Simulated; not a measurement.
## Electronic structure of Si3Ge in real space

```cif
data_structure
_symmetry_space_group_name_H-M 'P 1'
_symmetry_Int_Tables_number 1
_cell_length_a 5.5334
_cell_length_b 5.5335
_cell_length_c 5.5334
_cell_angle_alpha 90.000
_cell_angle_beta 90.000
_cell_angle_gamma 90.000
_cell_volume 169.43
loop_
_atom_site_label
_atom_site_type_symbol
_atom_site_fract_x
_atom_site_fract_y
_atom_site_fract_z
_atom_site_occupancy
Si1 Si 0.25000 0.25000 0.25000 1
Ge1 Ge 0.75000 0.75000 0.25000 1
Si2 Si 0.75000 0.25000 0.75000 1
Ge2 Ge 0.25000 0.75000 0.75000 1
Si3 Si 0.00000 0.49411 0.50000 1
Si4 Si 0.50000 0.00589 0.50000 1
Si5 Si 0.50000 0.49411 0.00000 1
Si6 Si 0.00000 0.00589 0.00000 1
```

Space group P-4m2; a cell that goes back to a database of computed crystals (as listed there, or changed since), not necessarily the ambient phase.

These are results of an electronic-structure code, DFT PBE, scalar-relativistic, plane waves, PAW, not measurements.

Core electrons are frozen (PAW), and the valence fields are smoothed inside the atomic spheres.

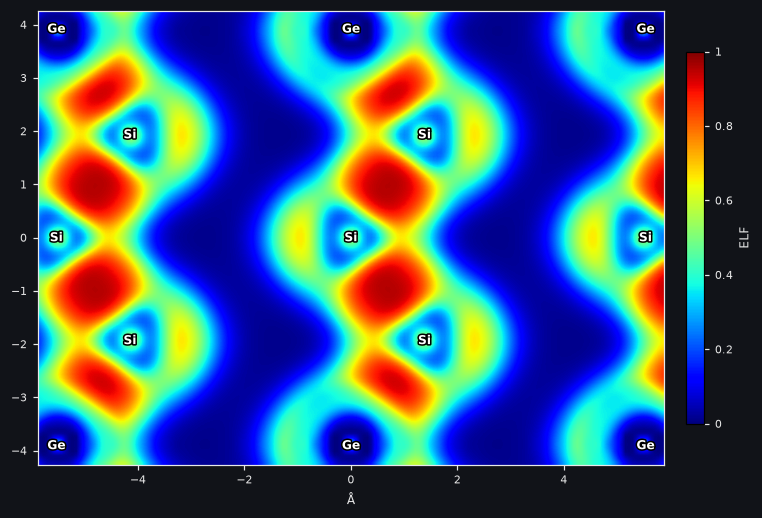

Figure 1. ELF on the (110) plane of the calculation cell.

Describe what can be read from this map.

- The section cuts through Si and Ge sites.
- Si–Si (2.38 Å): the ELF peaks at about 0.95 between the atoms, as expected for a shared electron pair.
- Si–Ge (2.42 Å): the ELF peaks at about 0.95 between the atoms; localised, covalent bonding.

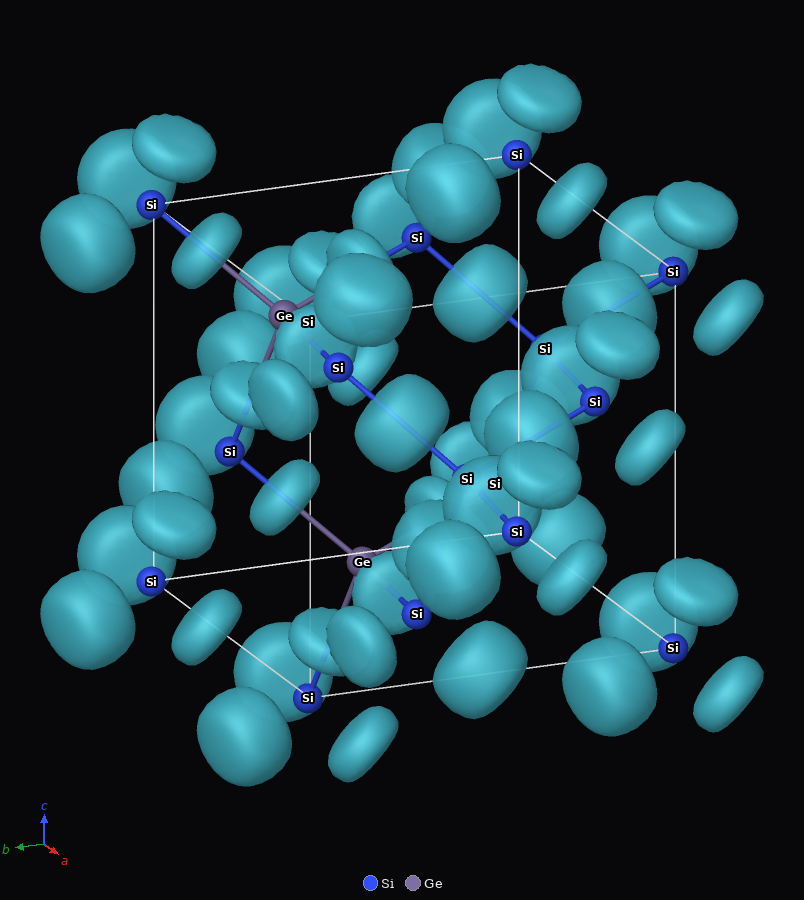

Figure 2. Isosurface of the electron localisation function at 0.8 (cyan), seen at an oblique angle. Core shells and regions of very low density are left out. Sticks mark near contacts.

Where are the electrons localised?

At this value the surface marks out eight regions between bonded Ge–Si atoms (shared pairs) and eight regions between bonded Si–Si atoms (shared pairs), counted in one cell of 8 atoms. Regions shared between cells count once.

Does the calculation make it a metal, or give it a gap?

It is gapped, with a Kohn–Sham gap of 0.38 eV at the computed k-points, an upper bound to the gap of this method.

Time and hardware: the PBE cell relaxation behind this (8 atoms in its input) took 35 s of wall time on one thread of AMD EPYC 9R45 (Zen 5), with a peak memory of 0.53 GiB. Command: `dft run input.yaml --threads 1 --pin off --max-ram 2560MiB --backend cpu --events-out ev --progress --plain --runs-dir out`. The host was shared, and the program was a development build.
